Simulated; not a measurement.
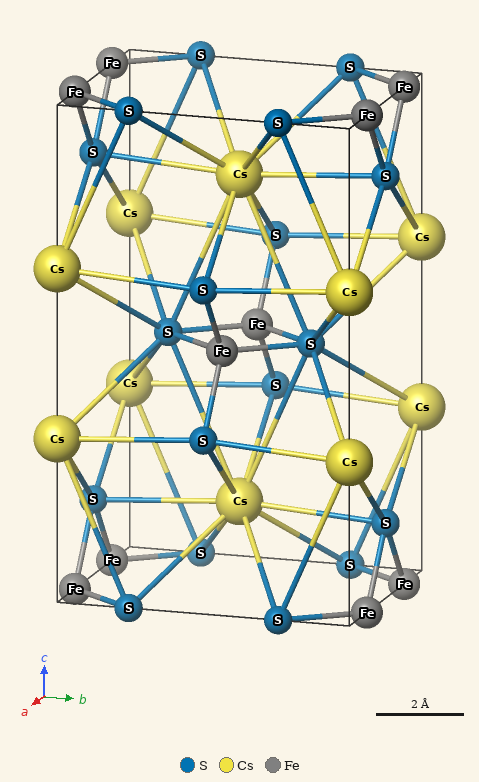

**Figure 1.** The input geometry (ball-and-stick view of the cell 2 times as large as that of the calculation, set on its symmetry axes, seen slightly off an axis).

# CsFeS$_{2}$: band-structure calculation

System: CsFeS$_{2}$ (Immm, 8 atoms in the cell).
Method: DFT with PBE, PAW plane waves, no spin polarisation.

The structure derives from an entry of the Crystallography Open Database. It belongs to a series of runs on one base structure; here: semilocal partner. Figures and captions count atoms from 1; the log counts them from 0 in places.

**Log**
```
Warning: checkpoint.read: basis.xc_grid differs: saved 1, current 2 (points along each axis for each point of the dense box; where the key is left out runs that use forces, runs that use the stress, dielectric runs by a finite field, finite-displacement phonons, runs of phonons.displacement_patterns under a GGA or a meta-GGA, phonons by method: dfpt, dielectric runs by the response, runs on support functions, runs on PAW files under a meta-GGA or a hybrid on one, runs at kind: all_electron or under a hybrid on a GGA, runs under a text's formulas of a gradient, and runs on PAW files that evaluate rPW86 or Becke's exchange or LYP's correlation can take a finer level, which can go by the root key accuracy; a number is taken as typed: the saved number, typed, holds this deck to the state's level, where the deck is accepted there); the SCF iterates at this deck's level from the saved density; a trajectory continued from that state goes on on another energy surface; basis.xc_grid: 1, typed and accepted, keeps it on the saved one
Engine: dft, x86_64-unknown-linux-gnu
Pseudopotentials: kind: paw
Pseudopotential: S, paw, valence charge 6, recommended cutoff 420 eV (normal), S.paw
Pseudopotential: Cs, paw, valence charge 9, recommended cutoff 420 eV (normal), Cs.paw
Pseudopotential: Fe, paw, valence charge 16, recommended cutoff 420 eV (normal), Fe.paw
Functional definition: PBE
  parameter kappa = 0.804
  parameter beta = 0.06672455060314922
  exchange = pbe_x(kappa = kappa, mu = beta*pi^2/3)
  correlation = pbe_c(beta = beta)
Crystal: 8 atoms, lattice volume = 227.497 Å³
Basis set: ecut = 420 eV, 4461 PW (Γ), exchange–correlation on 100×100×100 points (8 copies of the dense FFT grid, shifted against one another)
Bands: 45, of which v1, the nominal top of the filled ones, is band 37 counted from 1 (36 counted from 0)
Symmetry: 8 space group operations
Space group: Immm (ITA 71), of the structure as read, at distance tolerance 1.8e-3 Å
k-points: 64 of 343
Non-local potential: S, projectors of the file, l = 0: 2, l = 1: 2, l = 2: 2
Non-local potential: Cs, projectors of the file, l = 0: 3, l = 1: 2, l = 2: 2, l = 3: 2
Non-local potential: Fe, projectors of the file, l = 0: 3, l = 1: 2, l = 2: 3, l = 3: 1
PAW form: soft (Blöchl's): semilocal exchange-correlation on the pseudo side does not see the compensation charge
PAW one-centre angular grid: S, 110 points (default); XC on 64 Gauss nodes
PAW one-centre angular grid: Cs, 194 points (default); XC on 64 Gauss nodes
PAW one-centre angular grid: Fe, 590 points (default); XC on 64 Gauss nodes
Initial density: read from a saved state, or passed on in memory by an earlier SCF of this step, an earlier step, the calling program or the single point that the run made first
Initial wavefunctions: pseudopotential atomic-orbital guess
Functional: x = pbe(κ = 0.804, μ = 0.2195149727645171), c = pbe(β = 0.06672455060314922)
iter 1 solved again at ethr=1.38e-6 eV; its pass at ethr=3.10e-3 eV (dr2=1.02e-3 eV) is discarded
SCF iter   1: F=—  HF=-23916.720496 eV  |F-HF|=—  |Δ(HF+E_count)|=         —  Δρ=6.96e-4  dr2=1.12e-3  ethr=1.38e-6  ⟨swp⟩=3.1  Hψ=19255  notcnv=0
preconditioner: auto → LDOS  [metal: Δε(μ)=0.013 eV  Ē_g=7.448 eV  σ=0.100 eV  W_gap=0.03  n_scr=46 (ndim 8)  ℏωp=18.1 eV  f_vac=0.049  D(μ)=8.47/eV (n_scr^D=68)  β→1.0]
SCF iter   2: F=—  HF=-23916.721683 eV  |F-HF|=—  |Δ(HF+E_count)|=   1.19e-3  Δρ=2.70e-4  dr2=1.93e-4  ethr=1.38e-6  ⟨swp⟩=2.0  Hψ=4468  notcnv=0
SCF iter   3: F=—  HF=-23916.721661 eV  |F-HF|=—  |Δ(HF+E_count)|=   2.26e-5  Δρ=2.95e-4  dr2=1.79e-4  ethr=2.61e-7  ⟨swp⟩=2.0  Hψ=5164  notcnv=0
SCF iter   4: F=—  HF=-23916.721637 eV  |F-HF|=—  |Δ(HF+E_count)|=   2.42e-5  Δρ=9.97e-5  dr2=2.78e-5  ethr=2.42e-7  ⟨swp⟩=2.6  Hψ=3883  notcnv=0
SCF iter   5: F=—  HF=-23916.721616 eV  |F-HF|=—  |Δ(HF+E_count)|=   2.00e-5  Δρ=4.71e-5  dr2=5.02e-6  ethr=3.76e-8  ⟨swp⟩=2.7  Hψ=4070  notcnv=0
SCF iter   6: F=—  HF=-23916.721616 eV  |F-HF|=—  |Δ(HF+E_count)|=   2.61e-7  Δρ=1.58e-5  dr2=6.54e-7  ethr=6.78e-9  ⟨swp⟩=1.0  Hψ=2883  notcnv=0
SCF iter   7: F=—  HF=-23916.721616 eV  |F-HF|=—  |Δ(HF+E_count)|=   7.26e-8  Δρ=1.09e-5  dr2=2.62e-7  ethr=8.83e-10  ⟨swp⟩=2.5  Hψ=4262  notcnv=0
SCF iter   8: F=-23916.721616 eV  HF=-23916.721616 eV  |F-HF|=2.18e-8  |Δ(HF+E_count)|=   1.26e-8  Δρ=2.99e-6  dr2=2.90e-8  ethr=1.35e-10  ⟨swp⟩=8.2  Hψ=19938  notcnv=0
SCF 1 converged in 8 iterations: F = -23916.721616 eV  dr2 = 2.90e-8
  greatest PAW one-centre occupation: 1.000 electrons in one spin orbital (limit 2), on the Fe atom at site 5 (counted from 0), in its partial waves of l = 0
NSCF: frozen V_eff on 61 k-points
SCF converged after 8 iterations
Free energy (F): -23916.721616 eV
Harris-Foulkes:  -23916.721616 eV  (|F-HF|=2.18e-8)
Internal energy: -23916.445243 eV  (E = F + TS)
E sigma→0 (E₀):  -23916.583430 eV
Entropy (-TS):   -0.276373 eV (-34.547 meV/atom)
Fermi energy:    5.970148 eV
--- Per-component energies (eV) ---
  E_band       = -924.506189
  E_kinetic    = 1410.950465
  E_local      = -10224.348983  (includes V_loc(G=0)·N_el)
  E_nonlocal   = 607.714585
  E_hartree    = 4419.672810
  E_xc         = -971.101845
  E_vxc        = -903.798973  (∫ρ·V_xc dr)
  E_paw        = -15263.941322  (= ΣΔE_a)
  E_vpaw       = -654.387259  (= ΣTr[D̂ρ^β])
  E_aug_tail   = 0.001668  (compensation charges beyond the density's cutoff)
  E_ewald      = -3895.392621
  E_smearing   = -0.276373  (= −TS)
  E_closure    = -0.000000  (closes the sum)
  Σ components = -23916.721616   (vs F -23916.721616, Δ=0.00e0)
--- Forces (eV/Å), atoms counted from 1 ---
  atom   1  S     -0.95476557     0.00000000     0.00000000
  atom   2  S      0.95476557     0.00000000     0.00000000
  atom   3  Cs     0.00000000    -0.00010352     0.00000000
  atom   4  Cs     0.00000000     0.00010352     0.00000000
  atom   5  Fe     0.00000000     0.00000000     0.82154030
  atom   6  Fe     0.00000000     0.00000000    -0.82154030
  atom   7  S      0.00000000    -1.64350006     0.00000000
  atom   8  S      0.00000000     1.64350006     0.00000000
  max |Σ_I F_I| component: 1.11e-16 eV/Å
--- Stress (GPa, compression-positive) ---
       -2.097721       0.000000       0.000000
        0.000000      -3.240673       0.000000
        0.000000       0.000000      -4.777860
  P = ⅓ Tr σ = -3.3721 GPa (-33.721 kbar)
--- Band table (eV; the first three rows and the last of 64) ---
  k-point 0: bands = ["-81.1934", "-81.1812", "-47.4690", "-47.3424", "-47.2186", "-47.2058", "-47.1941", "-47.1795", "-15.6247", "-15.5548", "-7.3127", "-6.5476", "-6.3749", "-6.3666", "-2.7637", "-2.6136", "-2.4966", "-2.4364", "-2.3798", "-2.2438", "0.7287", "1.4334", "2.2361", "2.2512", "2.4766", "2.5539", "2.6710", "2.7905", "2.9065", "2.9789", "3.6823", "4.2001", "4.7579", "4.8422", "4.8686", "5.5715", "5.6503", "6.1857", "6.2563", "6.8775", "7.1800", "7.3016", "8.9539", "10.4534", "10.4707"]
  k-point 1: bands = ["-81.1934", "-81.1812", "-47.4690", "-47.3424", "-47.2186", "-47.2058", "-47.1941", "-47.1795", "-15.6225", "-15.5569", "-7.3070", "-6.5778", "-6.3733", "-6.3625", "-2.7533", "-2.5744", "-2.4997", "-2.4338", "-2.3631", "-2.2468", "0.7879", "1.4469", "2.1472", "2.2412", "2.4528", "2.5314", "2.6634", "2.7845", "2.9725", "2.9812", "3.5751", "4.2521", "4.6914", "4.8427", "4.8634", "5.5650", "5.6474", "6.1522", "6.2616", "6.8306", "7.1594", "7.1834", "9.1876", "10.3248", "10.5084"]
  k-point 2: bands = ["-81.1934", "-81.1812", "-47.4690", "-47.3424", "-47.2186", "-47.2058", "-47.1941", "-47.1795", "-15.6169", "-15.5620", "-7.2934", "-6.6356", "-6.3878", "-6.3456", "-2.7289", "-2.5045", "-2.4805", "-2.4301", "-2.3294", "-2.2545", "0.9467", "1.4803", "1.9418", "2.2219", "2.3313", "2.5753", "2.6490", "2.7548", "2.9678", "3.1110", "3.3583", "4.3500", "4.5423", "4.8438", "4.8515", "5.5410", "5.6508", "6.0810", "6.2720", "6.6773", "6.9466", "7.1907", "9.6379", "10.2361", "10.6163"]
  k-point 63: bands = ["-81.1934", "-81.1812", "-47.4690", "-47.3424", "-47.2186", "-47.2058", "-47.1941", "-47.1795", "-15.5989", "-15.5801", "-7.3229", "-6.5863", "-6.3728", "-6.3660", "-2.6581", "-2.5912", "-2.5849", "-2.3607", "-2.3119", "-2.2810", "0.9713", "1.6256", "1.9867", "2.0098", "2.3423", "2.4831", "2.5518", "2.8052", "2.9208", "3.3859", "3.6631", "4.3264", "4.5106", "4.7945", "4.8288", "5.5824", "5.6362", "6.0936", "6.2982", "6.4167", "6.9107", "7.0488", "9.4485", "9.6956", "10.2699"]
--- Löwdin populations: 8 sites ---
  site symbol       q [e]
     0      S      6.4103
     1      S      6.4103
     2     Cs      8.2265
     3     Cs      8.2265
     4     Fe     15.4998
     5     Fe     15.4998
     6      S      6.5542
     7      S      6.5542
  spilling = 0.008356 (of n_electrons = 74.000000)
--- Bader charges: 8 sites ---
  site symbol  charge [e]  shift [e]
     0      S     -0.7164     0.0026
     1      S     -0.7164     0.0026
     2     Cs      0.8103     0.0000
     3     Cs      0.8103     0.0000
     4     Fe      0.7332     0.0054
     5     Fe      0.7332     0.0054
     6      S     -0.8271     0.0028
     7      S     -0.8271     0.0028
  estimated error of the sums over rays = 4.6e-4 e
```

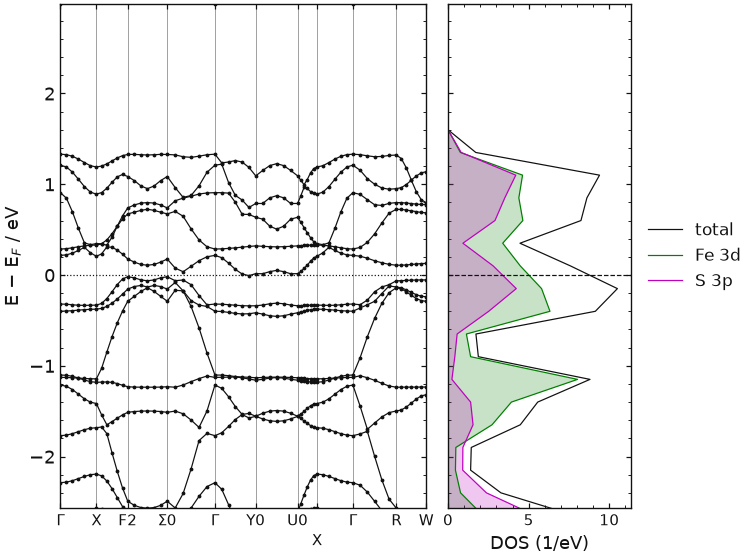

**Figure 2.** Band structure along Γ–X–F2–Σ0–Γ–Y0–U0–X–Γ–R–W and density of states (projected on Löwdin-orthogonalised atomic shells), with energies from the Fermi level.

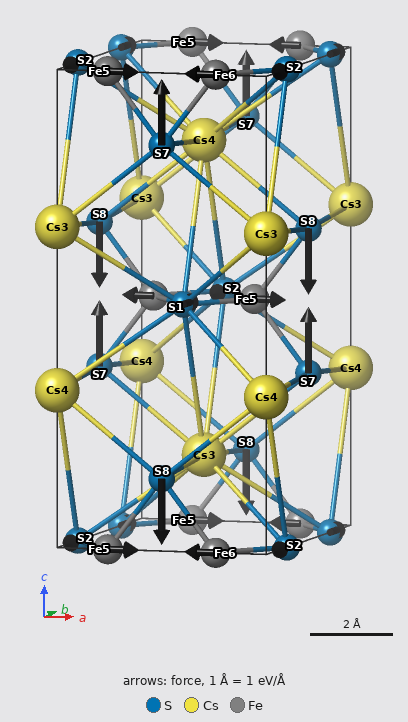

**Figure 3.** Forces on the atoms as black arrows (ball-and-stick view of the cell 2 times as large as that of the calculation, set on its symmetry axes, seen slightly off an axis; atoms are numbered from 1 in the order of the input). The largest act on S7, S8 (1.64 eV/Å); S1, S2 (0.95 eV/Å); Fe5, Fe6 (0.82 eV/Å). The geometry is not a stationary point of this energy.

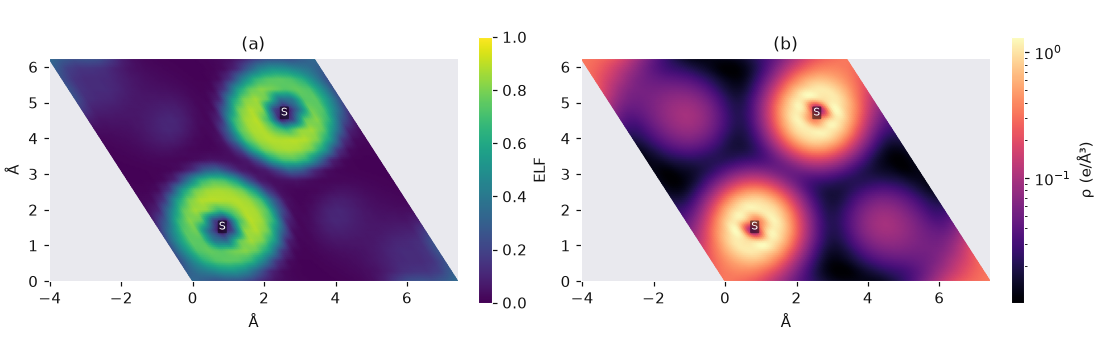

**Figure 4.** (a) electron localisation function; (b) valence pseudo-density on the plane of lattice vectors 2 and 3 of the input at fractional height 0.000 along vector 1, interpolated from points about 0.3 Å apart. The plane passes within 0.2 Å of S sites. The density in this plane falls to 0.01 e/Å³ at its lowest. The fields are smooth PAW fields, not the true ones close to the nuclei.

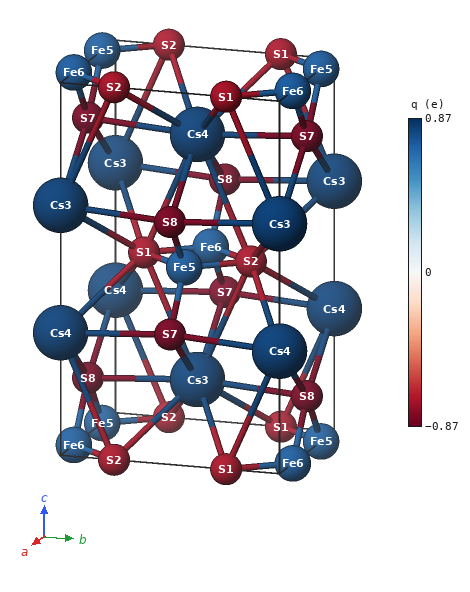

**Figure 5.** Bader charges, as the colour of each atom (ball-and-stick view of the cell 2 times as large as that of the calculation, set on its symmetry axes, seen slightly off an axis; atoms are numbered from 1 in the order of the input). By element: S −0.83 to −0.72, Cs +0.81 and Fe +0.73 e.

The run was set up as follows.

**Input file**
```yaml
crystal:
  lattice:
    - [-3.55036375, 5.93553098, 2.69887398]
    - [3.55036375, -5.93553098, 2.69887398]
    - [3.55036375, 5.93553098, -2.69887398]
  atoms:
    - { symbol: S, position: [0.0, 0.244, 0.244] }
    - { symbol: S, position: [0.0, 0.756, 0.756] }
    - { symbol: Cs, position: [0.329, 0.0, 0.329] }
    - { symbol: Cs, position: [0.671, 0.0, 0.671] }
    - { symbol: Fe, position: [0.242, 0.242, 0.0] }
    - { symbol: Fe, position: [0.758, 0.758, 0.0] }
    - { symbol: S, position: [0.651, 0.5, 0.151] }
    - { symbol: S, position: [0.349, 0.5, 0.849] }
  symmetry: { tolerance: 0.0003 }
kpoints:
  mp_grid: { grid: [7, 7, 7], shift: [0, 0, 0] }
  band_path:
    path:
      - [0.0, 0.0, 0.0]
      - [-0.5, 0.5, -0.5]
      - [-0.30168756, 0.69831244, -0.69831244]
      - [0.30168756, 0.30168756, -0.30168756]
      - [0.0, 0.0, 0.0]
      - [0.33944716, -0.33944716, -0.33944716]
      - [-0.33944716, 0.33944716, -0.66055284]
      - [-0.5, 0.5, -0.5]
      - [0.0, 0.0, 0.0]
      - [0.0, 0.5, -0.5]
      - [0.25, 0.25, -0.75]
    npoints: 6
magnetization:
  spin_polarized: false
scf:
  occupations: { method: fermi_dirac }
  lower_state_search: "off"
  max_iter: 200
hamiltonian:
  pseudopotentials: { kind: paw }
  xc: pbe
basis:
  ecutwfc: 420
  fft_grid_basis: typed
output:
  forces: true
  stress: true
  eigenvalues: true
  bader: true
  populations: true
  elf: true
  write_potential: true
  volumetric_format: npy
  dos:
    e_range: [-12, 8]
    de: 0.05
    projected: { site_lists: { Cs: [Cs], Fe: [Fe], S: [S] } }
checkpoint:
  read: saved_state
```

**Key numbers**

```json
{"quantity": "outcome", "value": "converged"}
{"quantity": "space group (tolerance 0.01 Å)", "value": "Immm (71)"}
{"quantity": "electrons treated", "value": "74"}
{"quantity": "free energy", "value": "−23916.7216 eV"}
{"quantity": "Fermi energy", "value": "5.970 eV"}
{"quantity": "pressure", "value": "−3.37 GPa"}
{"quantity": "largest force (length of the vector)", "value": "1.644 eV/Å"}
{"quantity": "hardware", "value": "1 thread of an x86-64 CPU, shared host"}
{"quantity": "wall time", "value": "2.2 min"}
{"quantity": "peak memory", "value": "0.9 GiB"}
```

The run has no spin polarisation, so a magnetic state may lie lower.
